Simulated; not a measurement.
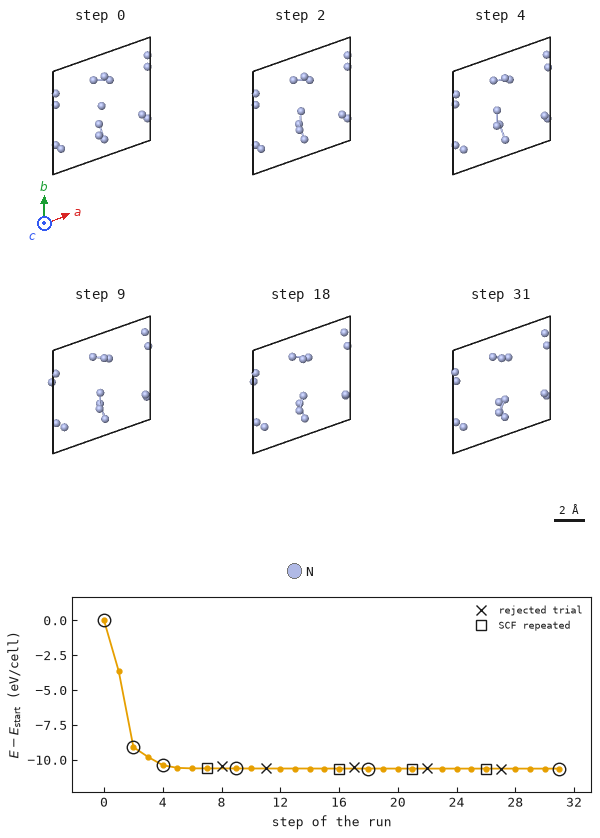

Frames of a relaxation of a defect cell of composition N (started half-way along a vacancy jump, in the symmetry of that start), marked on the history of the run. A ball-and-stick model of the cell of the calculation, reduced to other axes (origin shifted), seen along the c axis. Lengths and directions refer to the drawn axes.

All numbers below come from an electronic-structure code, DFT PBE+D3(BJ), scalar-relativistic, plane waves, PAW.

Input file:
```yaml
crystal:
  lattice:
    - [-5.6998369331, 5.6998369331, 0.0]
    - [0.0, 5.6998369331, -5.6998369331]
    - [-5.6998369331, 0.0, -5.6998369331]
  atoms:
    - { symbol: "N", position: [0.0278902595, 0.0278902595, 0.9163292216] }
    - { symbol: "N", position: [0.0278902595, 0.9163292216, 0.5278902595] }
    - { symbol: "N", position: [0.5278902595, 0.4163292216, 0.0278902595] }
    - { symbol: "N", position: [0.9163292216, 0.5278902595, 0.5278902595] }
    - { symbol: "N", position: [0.4163292216, 0.0278902595, 0.0278902595] }
    - { symbol: "N", position: [0.5278902595, 0.0278902595, 0.5278902595] }
    - { symbol: "N", position: [0.0278902595, 0.5278902595, 0.0278902595] }
    - { symbol: "N", position: [0.9721010871, 0.9721010871, 0.0836967387] }
    - { symbol: "N", position: [0.4721010871, 0.4721010871, 0.5836967387] }
    - { symbol: "N", position: [0.4721010871, 0.5836967387, 0.9721010871] }
    - { symbol: "N", position: [0.7499956733, 0.3057934991, 0.4442151543] }
    - { symbol: "N", position: [0.5836967387, 0.9721010871, 0.9721010871] }
    - { symbol: "N", position: [0.0836967387, 0.4721010871, 0.4721010871] }
    - { symbol: "N", position: [0.9721010871, 0.4721010871, 0.9721010871] }
    - { symbol: "N", position: [0.4721010871, 0.9721010871, 0.4721010871] }
basis:
  ecutwfc: 420
kpoints:
  mp_grid: { grid: [4, 4, 4] }
hamiltonian:
  xc: pbe
  dispersion: d3bj
scf:
  occupations: { method: gaussian, width: 0.05 }
output:
  forces: true
  stress: true
  eigenvalues: true
relax:
  adjacent_minimum: "off"
  f_tol: 0.02
  max_steps: 60
  escape_saddle: false
```

Run as
```bash
dft run input.yaml --threads 4 --pin off --max-ram 9216MiB --backend cpu --events-out ev --progress --plain --runs-dir out
```

### What happens along the run?

The atom that moves furthest is N11 (1.16 Å roughly along [1 −3 0]). The lattice vectors keep their values. Some distances before and after: N9–N11 2.016 → 1.102 Å. New near contacts form: N9–N11 (2.02 → 1.10 Å). The energy falls by 10.617 eV per cell of the calculation in 22 accepted moves (31 points after the start). The largest force component goes from 6.6 to 0.0013 eV/Å. The line search rejected the trial steps at points 8, 11, 17, 22, 27 of the run, counted from 0. 4 steps only repeated the SCF at the same geometry. The forces were under the threshold at step 15 (counted from 0), but the run went on from there. The run took 7.1 min on 4 threads of Intel(R) Xeon(R) 6975P-C (Granite Rapids) (shared host), peak memory 1.3 GiB. From step 0 to 2: N9 moves most (0.38 Å), energy −9.080 eV per cell of the calculation. From step 2 to 4: N9 moves most (0.34 Å), energy −1.291 eV per cell of the calculation. From step 4 to 9: N atoms move most (0.33 Å), energy −0.235 eV per cell of the calculation. From step 9 to 18: N11 moves most (0.35 Å), energy −8.1 meV per cell of the calculation. From step 18 to 31: N11 moves most (0.34 Å), energy −4.0 meV per cell of the calculation.

Limits of the set-up: the cell has an odd number of electrons but was run without spin polarisation; the periodic images lie only 8.1 Å apart, so the values are limited by the cell's size.
